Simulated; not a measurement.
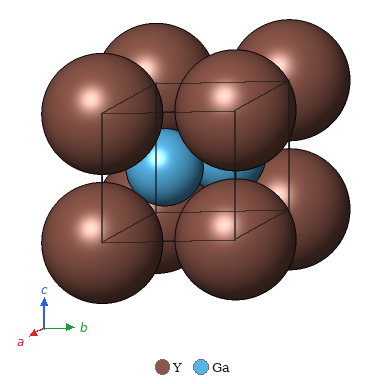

The image is a space-filling drawing of a crystal, viewed slightly off an axis. The frame is the conventional unit cell; atoms at its boundary are shown with their periodic copies. Cell: a = 4.17 Å, b = 4.17 Å, c = 4.14 Å, α = 90.00°, β = 90.00°, γ = 120.00°.

The initial geometry was a structure as deposited in the Crystallography Open Database. Earlier steps of the study may have refined or changed the cell and positions. The program was used for an electronic-structure calculation on it.

Q: Summary of the structure:

A: The structure is one of YGa2. Its lattice is primitive hexagonal, its space group P6/mmm (No. 191). The structure is of the kind named AlB₂ type. Content of the cell: 1 Y, 2 Ga (Z = 1). The neighbours of Y are twelve Ga at about 3.2 Å. Ga is coordinated by six Y and three Ga (about 3.2 Å to Y, 2.4 Å to Ga).

Calculation details: DFT r2SCAN, scalar-relativistic, plane waves, PAW; plane-wave cutoff 500 eV, a 12×12×10 k-point grid, Gaussian smearing of 0.1 eV, no spin polarisation.

Q: Does it come out as a metal, or with a gap?

A: No gap: in this calculation bands cross the Fermi level.

Q: What charge does Bader's analysis assign to each element?

A: Y +1.65 e; Ga -0.83 e.

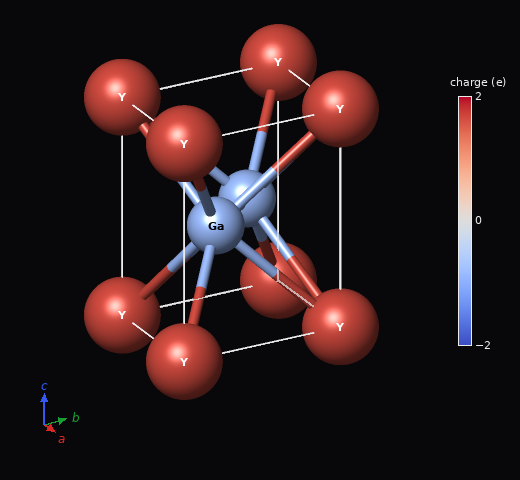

The atoms coloured by those charges. The run's cell of 3 atoms is drawn.

Q: Can this geometry be taken as optimised?

A: Yes. All forces vanish to within 0.01 eV/Å. The pressure is 0.0 GPa, close to zero.

Time and hardware: the r2SCAN single point behind this (3 atoms in its input) took 95 s on one thread (processor not recorded). The command was `dft run input.yaml --threads 1 --pin off --max-ram 2560MiB --backend cpu --events-out ev --progress --plain --runs-dir out`. The program was a development build.
